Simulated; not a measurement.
System: Ge₂Pt, space group Pnnm (No. 58).

Structure:
```
CELL_PARAMETERS angstrom
5.82482 0.00000 0.00000
0.00000 6.27297 0.00000
0.00000 0.00000 2.99810
ATOMIC_POSITIONS crystal
Ge 0.16929 0.62766 0.00000
Ge 0.83071 0.37234 0.00000
Ge 0.33071 0.12766 0.50000
Ge 0.66929 0.87234 0.50000
Pt 0.00000 0.00000 0.00000
Pt 0.50000 0.50000 0.50000
```

How it was computed, with an electronic-structure code: energy, stress and cell of a relaxed crystal along a series of strains, atoms and what the cell freedom names relaxed within the symmetry; stress is positive in compression; plane waves with PAW datasets, Γ-centred k mesh; energies extrapolated to zero smearing. Level: PBE, no spin polarisation.

wave cutoff 420 eV; k mesh 6×6×12; occupations Gaussian; smearing width 0.1 eV; strain kind stretch along c with a and b held; cell freedom cell held, only c stretched.

Describe the result: the energy change and stress zz against strain. The strain takes the values −6, −4, −2, 0, 2, 4, 6 %.

The energy rises on both sides of the starting structure, which is therefore the lowest of these points. The energy change is 29.37 meV/atom at strain −6 % and 16.72 meV/atom at 6 %; the lowest computed point is at strain 0 % (0.00 meV/atom), and no other minimum shows. The stress zz falls from 10.08 GPa at strain −6 % to −4.41 GPa at 6 %, and changes sign near 0 %. The solid is metallic at every point.

```tsv
strain (%)	energy change (meV/atom)	stress zz (GPa)
-6	29.37	10.08
-4	11.77	5.68
-2	2.69	2.45
0	0.00	0.01
2	2.13	-1.73
4	7.84	-3.22
6	16.72	-4.41
```

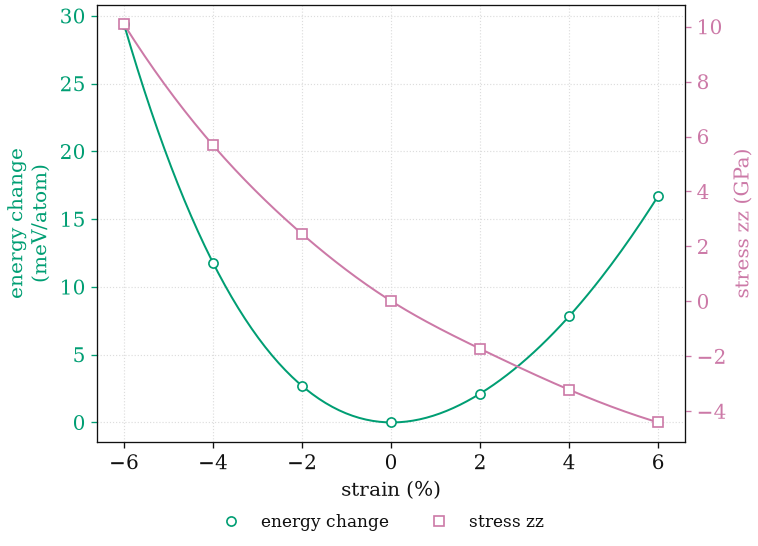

Wall time of the runs with 6 atoms in the input: PBE single point, 8.3 s on one thread of AMD EPYC 9R45 (Zen 5); PBE relaxation (6 runs), 62 s to 2.2 min each on one thread of AMD EPYC 7R43 (Zen 3). Launch command: `dft run input.yaml --threads 1 --pin off --max-ram 2560MiB --backend cpu --events-out ev --progress --plain --runs-dir out`. Each time covers all that its run computed. The hosts were shared, so the times are rough. The program was a development build.
